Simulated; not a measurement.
System YSb (space group Fm-3m, No. 225); source of the atomic positions: a calculation's input that goes back to an entry of the Crystallography Open Database (an earlier step may have relaxed or displaced it).

```yaml
crystal:
  lattice:
    - [6.21271, 0.00000, 0.00000]
    - [0.00000, 6.21271, 0.00000]
    - [0.00000, 0.00000, 6.21271]
  atoms:
    - { symbol: Y, position: [0.50000, 0.00000, 0.00000] }
    - { symbol: Sb, position: [0.00000, 0.00000, 0.00000] }
    - { symbol: Y, position: [0.50000, 0.50000, 0.50000] }
    - { symbol: Sb, position: [0.00000, 0.50000, 0.50000] }
    - { symbol: Y, position: [0.00000, 0.00000, 0.50000] }
    - { symbol: Sb, position: [0.50000, 0.00000, 0.50000] }
    - { symbol: Y, position: [0.00000, 0.50000, 0.00000] }
    - { symbol: Sb, position: [0.50000, 0.50000, 0.00000] }
```

Bonds are taken as Sb–Y below 3.5 Å; no other contact counts. Simplification: prune 0- and 1-connected atoms, fold 2-connected ones into links.

Derive the underlying net.

The result is a uninodal 6-connected, three-periodic net: Y and Sb are 6-connected nodes. It is the pcu net, known from NaCl, ReO3 and the B-X framework of perovskite. It is a single net, without interpenetration.

| node | links | point symbol | coordination sequence |
| --- | --- | --- | --- |
| Y and Sb | 6 | 4^12.6^3 | 6 18 38 66 102 146 198 258 |

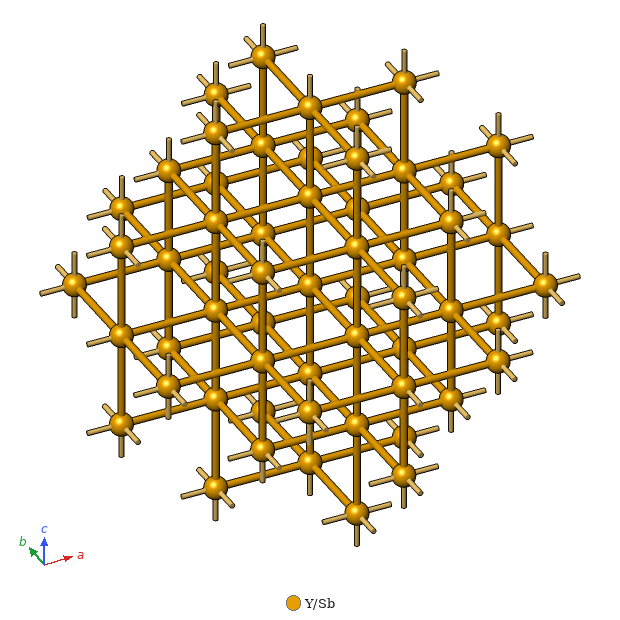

Nodes are coloured by topological kind. Edges to nodes outside the piece are drawn as stubs.

The HSE06 single point behind this (2 atoms in its input) took 5.3 s of wall time on 4 threads of Arm Neoverse V2. The command was `dft run input.yaml --threads 4 --pin off --max-ram 3686MiB --backend cpu --events-out ev --progress --plain --runs-dir out`. The host was shared, and the program was a development build.
